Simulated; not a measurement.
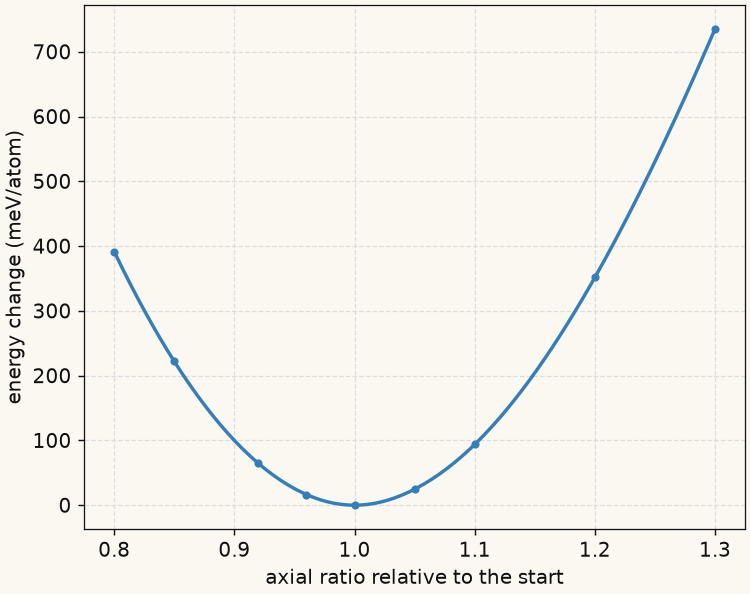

The figure shows the energy change against relative axial ratio for Ir, space group P6_3/mmc (No. 194).

The given structure:
```yaml
crystal:
  lattice:
    - [2.75138, 0.00000, 0.00000]
    - [-1.37569, 2.38276, 0.00000]
    - [0.00000, 0.00000, 4.46229]
  atoms:
    - { symbol: Ir, position: [0.66667, 0.33333, 0.75000] }
    - { symbol: Ir, position: [0.33333, 0.66667, 0.25000] }
```

Computed with an electronic-structure code: deformation of a crystal at fixed volume, lengths along the axis scaled against those across it, fractional coordinates fixed, by plane-wave density functional theory with PAW datasets, free energies less that of the undisturbed cell, pressure positive in compression; scalar-relativistic. Level: PBEsol, no spin polarisation.

```
       setting                              value
   wave cutoff                             420 eV
        k mesh                           24×24×12
   occupations                           Gaussian
smearing width                            0.15 eV
       k shift             (0, 0, 0) (mesh steps)
         start                           as given
          path                              axial
axis direction  (0, 0, 1) (Cartesian unit vector)
```

From this curve and the settings, what does the calculation give for the pressure at the same points?

The pressure goes from 4.9 GPa at relative axial ratio 0.80 to 19.1 GPa at 1.30, not monotonically, with a low of −12.5 GPa at 1.00, and changes sign near 0.83 and 1.18.

```json
{"axial ratio relative to the start": "0.80", "pressure (GPa)": "4.9"}
{"axial ratio relative to the start": "0.85", "pressure (GPa)": "-2.3"}
{"axial ratio relative to the start": "0.92", "pressure (GPa)": "-9.3"}
{"axial ratio relative to the start": "0.96", "pressure (GPa)": "-11.5"}
{"axial ratio relative to the start": "1.00", "pressure (GPa)": "-12.5"}
{"axial ratio relative to the start": "1.05", "pressure (GPa)": "-11.7"}
{"axial ratio relative to the start": "1.10", "pressure (GPa)": "-8.9"}
{"axial ratio relative to the start": "1.20", "pressure (GPa)": "2.1"}
{"axial ratio relative to the start": "1.30", "pressure (GPa)": "19.1"}
```

Keep in mind: reference crystal is not relaxed; the atomic fractions, and in a volume scan the shape, are frozen while scaling, which makes layered, chain and framework solids too stiff.

Cost: 9 of the runs behind this (PBEsol single point; inputs of 2 atoms) needed 7.7 to 11 s of wall time each (median 8.2 s), on one thread of AMD EPYC 7R13 (Zen 3). Launch command: `dft run input.yaml --threads 1 --pin off --max-ram 2560MiB --backend cpu --events-out ev --progress --plain --runs-dir out`. The hosts were shared, so the times are rough. The program was a development build.
